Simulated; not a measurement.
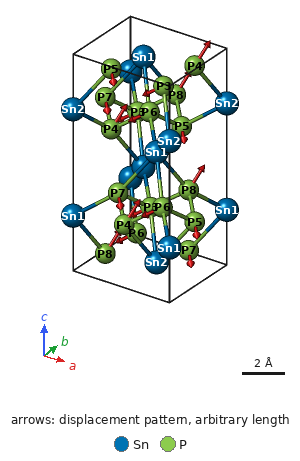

One vibrational mode of crystalline SnP$_{3}$ at the zone centre. Displacements are drawn as red arrows; their common scale and sign are arbitrary. A ball-and-stick model of the conventional cell (3 times the calculation's cell), seen slightly off an axis. Lengths and directions refer to the drawn axes.

Theory: DFT PBE, scalar-relativistic, plane waves, PAW. (plane-wave cutoff 420 eV; k-point mesh 6 × 6 × 6; occupations fermi dirac; smearing width 0.15 eV; no spin polarisation)

The frequencies depend somewhat on the k-mesh and the smearing.

Give the symmetry, activity and frequency of this mode.

Answer. This is the E_u mode (doubly degenerate; one member of the set is drawn) at 48.1 meV, optical level 13 of 14, counted from below, infrared-active by symmetry. The Sn atoms hardly move; it stretches short P–P bonds (2.24 Å). In this calculation the crystal has no gap, so free carriers would screen its infrared response.

Timing: the PBE phonon run behind this took 24 min of wall time on one thread of Intel Xeon at 2.5 GHz (Skylake/Cascade Lake), with a peak memory of 2.2 GiB. The host was shared with other jobs. The program was a development build.
